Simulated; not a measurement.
One cell, run at 4 values of the k-point mesh.
System: Hf3N2 (R3m, 5 atoms in the cell).
Method: DFT r2SCAN, scalar-relativistic, plane waves, PAW; cutoff 500 eV, Gaussian smearing of 0.1 eV.
ΔE is the free energy less its value at the densest setting, 18×18×18.
Dashed lines or grey bands mark the tolerance: 1 meV/atom.
On logarithmic panels, open markers lie below the reference value and filled ones above.
Values: 1×1×1, 3×3×3, 6×6×6 and 18×18×18.

**How do the results converge (to 1 meV/atom)?**

The free energy at the last setting but one, 6×6×6, is still more than 1 meV/atom from the densest setting's value, so the scan doesn't show it converged. It is off by 1600 meV/atom at 1×1×1, 17 meV/atom at 3×3×3 and 5.2 meV/atom at 6×6×6 (on both sides of it). The system is metallic at this level, and the Fermi surface makes the k-point sum converge slowly and unevenly.

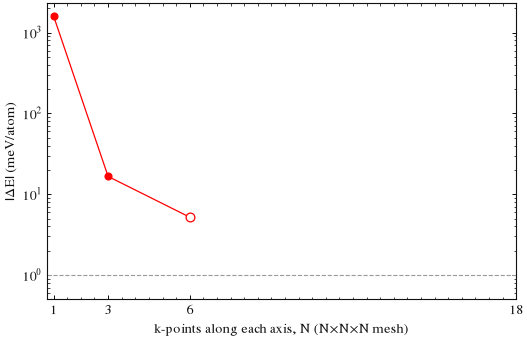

Time and hardware: 4 timed runs behind this (r2SCAN single point; inputs of 5 atoms) took 2.8 s to 4 min of wall time each, on one thread of Intel Xeon 6975P-C (Granite Rapids) or Intel Xeon at 2.5 GHz (Skylake/Cascade Lake). The hosts were shared, and the program was a development build.
